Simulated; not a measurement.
Single-point calculation of Al₃GaN₄

Al₃GaN₄ (P1, 8 atoms in the cell), computed with DFT PBEsol, scalar-relativistic, plane waves, PAW, no spin polarisation.

The structure derives from a Materials Project entry. It belongs to a series of runs on one base structure; here: all Ga atoms moved +0.300 Å, as atom 4 along Cartesian [1 -1 0]. Figures and captions count atoms from 1; the log counts them from 0 in places.

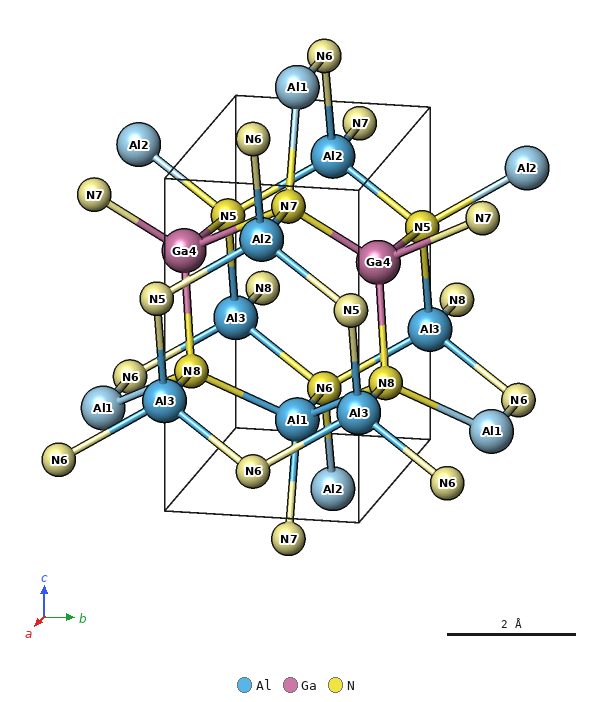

The structure as given in the input (ball-and-stick view of the cell of the calculation, seen slightly off an axis; neighbours outside the cell are drawn fainter; atoms are numbered from 1 in the order of the input). An atom can appear more than once, as a periodic image. Near neighbours in the periodic cell (some may lie outside the picture): Al has 4 N at 1.88 to 1.91 Å; Ga has 4 N at 1.70 to 2.18 Å; N has 3 Al at 1.89 to 1.91 Å and 1 Ga at 1.90 to 2.18 Å; N has 4 Al at 1.90 to 1.91 Å; N has 2 Al at 1.88 to 1.90 Å and 2 Ga at 1.70 to 2.06 Å.

Summary

| quantity | value |
| --- | --- |
| outcome | converged |
| space group (tolerance 0.01 Å) | P1 (1) |
| electrons treated | 42 |
| free energy | −6839.9181 eV |
| Fermi energy | 9.411 eV |
| gap on the k-point mesh | 3.28 eV |
| pressure | 3.28 GPa |
| largest force (length of the vector) | 5.804 eV/Å |
| hardware | 2 threads of AMD EPYC (Zen 3), 64 GiB of memory available, shared host |
| wall time | 13 s (CPU time 26 s) |
| peak memory | 0.53 GiB |

Input file
```yaml
crystal:
  lattice:
    - [5.0434079743, 0.0, 0.0001149899]
    - [0.0, 3.1300738979, 0.0]
    - [-0.0032362578, 0.0, 5.4179919454]
  atoms:
    - { symbol: Al, position: [0.5002300429, 0.5, 0.1673295662] }
    - { symbol: Al, position: [0.0009207031, 0.5, 0.8348055926] }
    - { symbol: Al, position: [0.0010880657, 0.0, 0.3316926346] }
    - { symbol: Ga, position: [0.5414829604, -0.0677722128, 0.6662000091] }
    - { symbol: "N", position: [0.1111724737, 0.0, 0.6663292504] }
    - { symbol: "N", position: [0.1224543244, 0.5, 0.1671578642] }
    - { symbol: "N", position: [0.6251234792, 0.5, 0.8401923549] }
    - { symbol: "N", position: [0.6231881982, 0.0, 0.3262928352] }
basis:
  ecutwfc: 420
kpoints:
  mp_grid: { grid: [6, 8, 4] }
hamiltonian:
  xc: pbesol
scf:
  occupations: { method: gaussian, width: 0.05 }
output:
  forces: true
  stress: true
  eigenvalues: true
  write_density: true
  write_potential: true
  elf: true
  volumetric_format: npy
```

Launched with:
```bash
dft run input.yaml --threads 2 --pin off --max-ram 5120MiB --backend cpu --events-out ev --progress --plain --runs-dir out
```

The program's output
```
Engine: dft, x86_64-unknown-linux-gnu
Pseudopotentials: kind: paw
Pseudopotential: Al, paw, valence charge 3, recommended cutoff 420 eV (normal), Al.paw
Pseudopotential: Ga, paw, valence charge 13, recommended cutoff 420 eV (normal), Ga.paw
Pseudopotential: N, paw, valence charge 5, recommended cutoff 420 eV (normal), N.paw
Functional definition: PBEsol
  exchange = pbesol_x
  correlation = pbesol_c
Crystal: 8 atoms, lattice volume = 85.530 Å³
Basis set: ecut = 420 eV, 1681 PW (Γ), exchange–correlation on 72×48×80 points (8 copies of the dense FFT grid, shifted against one another)
Bands: 29, of which v1, the nominal top of the filled ones, is band 21 counted from 1 (20 counted from 0)
Symmetry: 1 space group operations
Space group: P1 (ITA 1), of the structure as read, at distance tolerance 4.4e-5 Å
k-points: 100 of 192 (time reversal used)
Non-local potential: Al, projectors of the file, l = 0: 2, l = 1: 2, l = 2: 1
Non-local potential: Ga, projectors of the file, l = 0: 2, l = 1: 2, l = 2: 3, l = 3: 1
Non-local potential: N, projectors of the file, l = 0: 2, l = 1: 2, l = 2: 1
PAW form: soft (Blöchl's): semilocal exchange-correlation on the pseudo side does not see the compensation charge
PAW frozen core: Al, regenerated for the run's functional, and the local potential with it (the file was generated under x = pbe(κ = 0.804, μ = 0.2195149727645171), c = pbe(β = 0.06672455060314922))
PAW frozen core: Ga, regenerated for the run's functional, and the local potential with it (the file was generated under x = pbe(κ = 0.804, μ = 0.2195149727645171), c = pbe(β = 0.06672455060314922))
PAW frozen core: N, regenerated for the run's functional, and the local potential with it (the file was generated under x = pbe(κ = 0.804, μ = 0.2195149727645171), c = pbe(β = 0.06672455060314922))
PAW one-centre angular grid: Al, 110 points (default); XC on 64 Gauss nodes
PAW one-centre angular grid: Ga, 590 points (default); XC on 64 Gauss nodes
PAW one-centre angular grid: N, 110 points (default); XC on 64 Gauss nodes
Initial density: superposition of atomic densities (neutral atoms: chi_scale 0, normalization atom), corrected by the library's trained network
Initial wavefunctions: pseudopotential atomic-orbital guess
Functional: x = pbesol(κ = 0.804, μ = 0.12345679012345678), c = pbesol(β = 0.046)
SCF iter   1: F=—  HF=-6839.948793 eV  |F-HF|=—  |Δ(HF+E_count)|=         —  Δρ=1.08e-2  dr2=1.06e-1  ethr=1.77e-3  ⟨swp⟩=6.4  Hψ=14449  notcnv=0  defer=13
preconditioner: auto → Resta (q_TF=auto, 2.423 Å⁻¹)  ε∞=4.2  [insulator: Δε(μ)=3.179 eV  Ē_g=14.631 eV  σ=0.050 eV  W_gap=1.00  n_scr=20 (ndim 8)  ℏωp=26.0 eV  f_vac=0.000  D(μ)=0.00/eV (n_scr^D=0)  ε∞_Penn≈4.2]
SCF iter   2: F=—  HF=-6839.918843 eV  |F-HF|=—  |Δ(HF+E_count)|=   3.00e-2  Δρ=1.81e-3  dr2=2.87e-3  ethr=2.52e-4  ⟨swp⟩=2.5  Hψ=5316  notcnv=0  defer=323
SCF iter   3: F=—  HF=-6839.918400 eV  |F-HF|=—  |Δ(HF+E_count)|=   4.43e-4  Δρ=9.28e-4  dr2=8.24e-4  ethr=6.82e-6  ⟨swp⟩=2.0  Hψ=3741  notcnv=0  defer=323
SCF iter   4: F=—  HF=-6839.918253 eV  |F-HF|=—  |Δ(HF+E_count)|=   1.47e-4  Δρ=4.02e-4  dr2=1.30e-4  ethr=1.96e-6  ⟨swp⟩=2.4  Hψ=4132  notcnv=0  defer=323
SCF iter   5: F=—  HF=-6839.918213 eV  |F-HF|=—  |Δ(HF+E_count)|=   3.98e-5  Δρ=9.36e-5  dr2=7.62e-6  ethr=3.09e-7  ⟨swp⟩=2.0  Hψ=4669  notcnv=0  defer=323
SCF iter   6: F=—  HF=-6839.918072 eV  |F-HF|=—  |Δ(HF+E_count)|=   1.41e-4  Δρ=3.83e-5  dr2=1.32e-6  ethr=1.81e-8  ⟨swp⟩=2.0  Hψ=4673  notcnv=0  defer=323
SCF iter   7: F=-6839.918071 eV  HF=-6839.918071 eV  |F-HF|=3.20e-9  |Δ(HF+E_count)|=   6.21e-7  Δρ=9.68e-6  dr2=6.86e-8  ethr=2.38e-10  ⟨swp⟩=11.2  Hψ=20762  notcnv=0
SCF 1 converged in 7 iterations: F = -6839.918071 eV  dr2 = 6.86e-8
  greatest PAW one-centre occupation: 0.996 electrons in one spin orbital (limit 2), on the Ga atom at site 3 (counted from 0), in its partial waves of l = 2
```

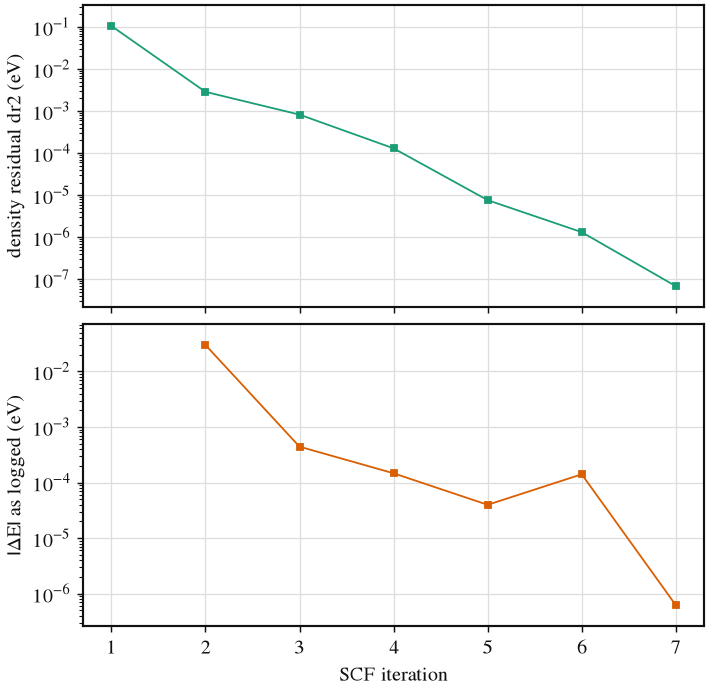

Convergence of the self-consistent field: density residual dr2 and size of the energy change against the SCF iteration. The residual falls at every step.

```
SCF converged after 7 iterations
Free energy (F): -6839.918071 eV
Harris-Foulkes:  -6839.918071 eV  (|F-HF|=3.20e-9)
Internal energy: -6839.918071 eV  (E = F + TS)
E sigma→0 (E₀):  -6839.918071 eV
Fermi energy:    9.411394 eV
--- Per-component energies (eV) ---
  E_band       = 18.923548
  E_kinetic    = 724.210588
  E_local      = -3191.220542  (includes V_loc(G=0)·N_el)
  E_nonlocal   = 642.561151
  E_hartree    = 1402.946464
  E_xc         = -430.269163
  E_vxc        = -456.860716  (∫ρ·V_xc dr)
  E_paw        = -3808.530886  (= ΣΔE_a)
  E_vpaw       = -505.653903  (= ΣTr[D̂ρ^β])
  E_aug_tail   = 0.000276  (compensation charges beyond the density's cutoff)
  E_ewald      = -2180.648748
  E_core_change = 1.032790  (= ΣΔE_core)
  E_smearing   = -0.000000  (= −TS)
  E_closure    = -0.000000  (closes the sum)
  Σ components = -6839.918071   (vs F -6839.918071, Δ=0.00e0)
--- Forces (eV/Å), atoms counted from 1 ---
  atom   1  Al    -0.35835840    -0.12920087     0.04767710
  atom   2  Al     1.02238814    -0.17844436    -0.07519111
  atom   3  Al     0.63186855     0.03309322     0.11846157
  atom   4  Ga    -3.01230155     4.61120644    -1.83030875
  atom   5  N      0.29509215    -0.24365380     0.01576106
  atom   6  N     -0.00588759    -0.00398656    -0.03356478
  atom   7  N      1.18042539    -3.97638522     2.12287759
  atom   8  N      0.24689500    -0.11264241    -0.36570811
  max |Σ_I F_I| component: 1.22e-4 eV/Å
--- Stress (GPa, compression-positive) ---
       -1.169069      -2.799122       1.469040
       -2.799122       6.351064      -6.715209
        1.469020      -6.715208       4.657011
  P = ⅓ Tr σ = 3.2797 GPa (32.797 kbar)
--- Band table (eV; the first three rows and the last of 100) ---
  k-point 0: bands = ["-8.0357", "-6.8242", "-6.1592", "-5.5720", "-5.4132", "-5.3329", "-5.1337", "-4.5520", "-4.1020", "1.5136", "1.7143", "3.3057", "4.2081", "5.3702", "5.8977", "6.5329", "6.8688", "7.0068", "7.4884", "7.6546", "7.7711", "11.0517", "12.9842", "13.4330", "13.6477", "15.2682", "17.5498", "17.7205", "18.2023"]
  k-point 1: bands = ["-7.8963", "-6.9104", "-6.1040", "-5.6076", "-5.4311", "-5.3558", "-5.3309", "-4.6167", "-4.0347", "1.7571", "2.2940", "3.4371", "3.8715", "5.4767", "5.7899", "6.4244", "6.5749", "6.7652", "6.9782", "7.5291", "7.7095", "11.9182", "13.2890", "13.8615", "14.2834", "15.2809", "17.0362", "17.2417", "17.6231"]
  k-point 2: bands = ["-7.6950", "-7.0655", "-5.9994", "-5.7828", "-5.5053", "-5.4048", "-5.3326", "-4.6111", "-4.0509", "2.4118", "2.4703", "3.5670", "4.1363", "5.0552", "5.2707", "5.9054", "6.1434", "7.0433", "7.1218", "7.3718", "7.5804", "12.9522", "13.4091", "14.4641", "15.0836", "15.4080", "15.7360", "16.7343", "17.5587"]
  k-point 99: bands = ["-7.2859", "-6.3241", "-5.5218", "-5.4568", "-5.3605", "-5.0906", "-4.6337", "-4.5501", "-3.9861", "0.8665", "1.7615", "2.1326", "2.3773", "5.5762", "5.7057", "6.0211", "6.0682", "6.2217", "6.3273", "6.4676", "7.0793", "12.3472", "12.5607", "12.7186", "12.9905", "15.2988", "16.2009", "16.7257", "16.9944"]
```

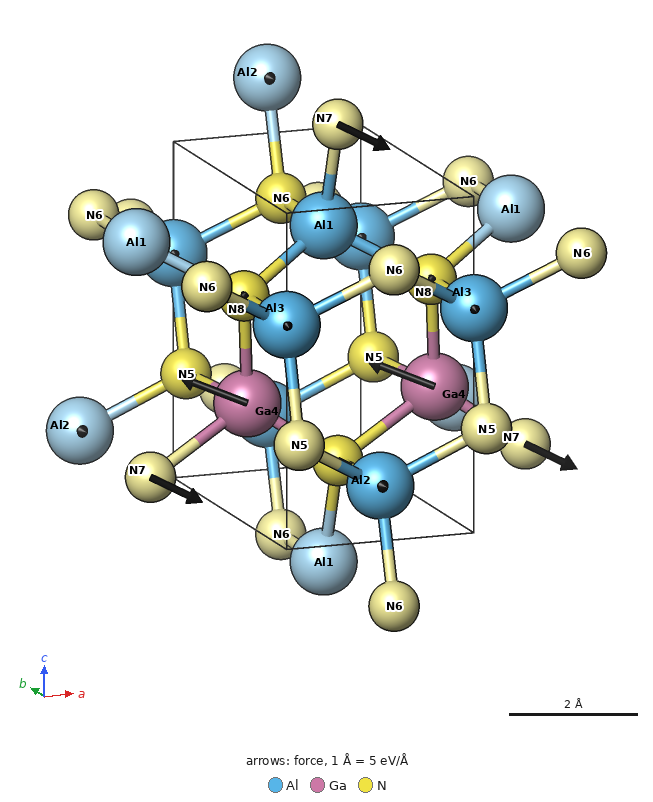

Forces on the atoms as black arrows (ball-and-stick view of the cell of the calculation, set on other vectors, seen slightly off an axis; neighbours outside the cell are drawn fainter; atoms are numbered from 1 in the order of the input); the smallest are left out. The largest act on Ga4 (5.80 eV/Å); N7 (4.66 eV/Å). The geometry is not a stationary point of this energy.

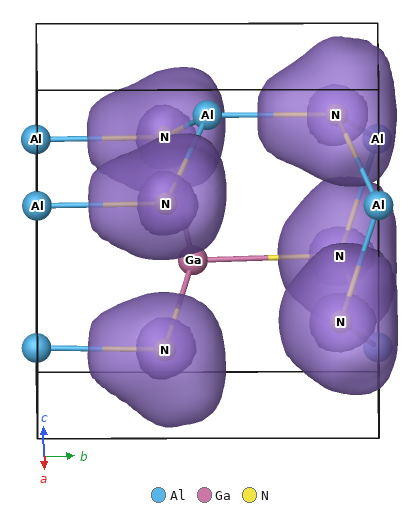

Isosurface of the electron localisation function at 0.7 (purple), seen at an oblique angle. Only the valence region is drawn (cores and ρ < 0.01 e/Å³ removed). Sticks mark near contacts. The outline is the cell set on symmetry axes. Along the contacts the grid gives the following. Ga–N (1.70 Å): the ELF is about 0.55 at the midpoint. Al–N (1.88 Å): the ELF peaks at about 0.90 between the atoms, which marks a shared but strongly polarised pair. The plotted fields are those of the smooth pseudo-waves, so they aren't physical inside the PAW spheres.

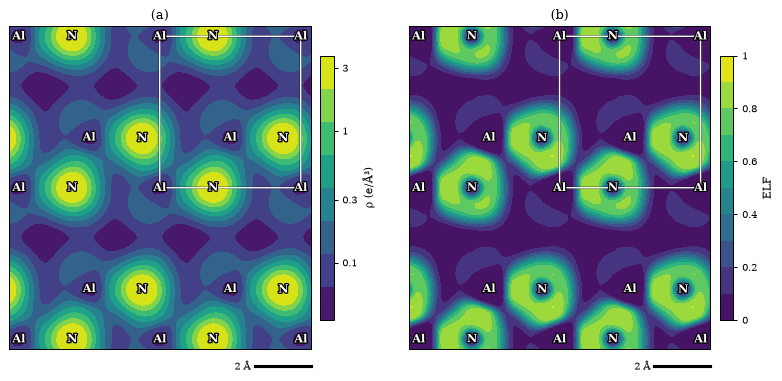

(a) valence charge density (pseudo); (b) ELF on the (100) plane of the conventional cell. Away from the nuclei the density in this plane falls to 0.04 e/Å³ at its lowest.

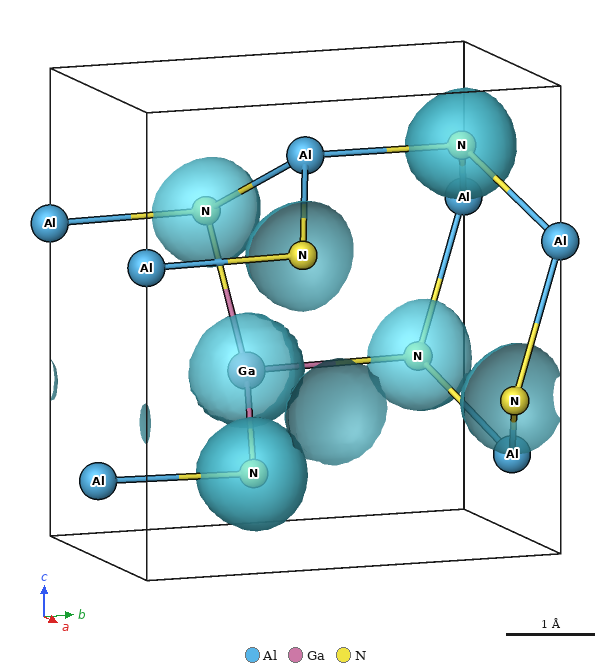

Isosurface of the valence pseudo-density at 1.5 e/Å³ (cyan), seen slightly off an axis. Sticks mark near contacts. The outline is the cell set on symmetry axes. At this value the density breaks into separate islands; it holds about 45 % of the electrons treated as valence (semicore included). It is pinched off along the Ga–N (1.70 Å), Al–N (1.88 Å) and Ga–N (1.90 Å) contacts. On the grid the lowest density along these lines, outside the cores, is 1.2 e/Å³ (Ga–N, 1.70 Å), 0.57 e/Å³ (Al–N, 1.88 Å) and 0.81 e/Å³ (Ga–N, 1.90 Å).
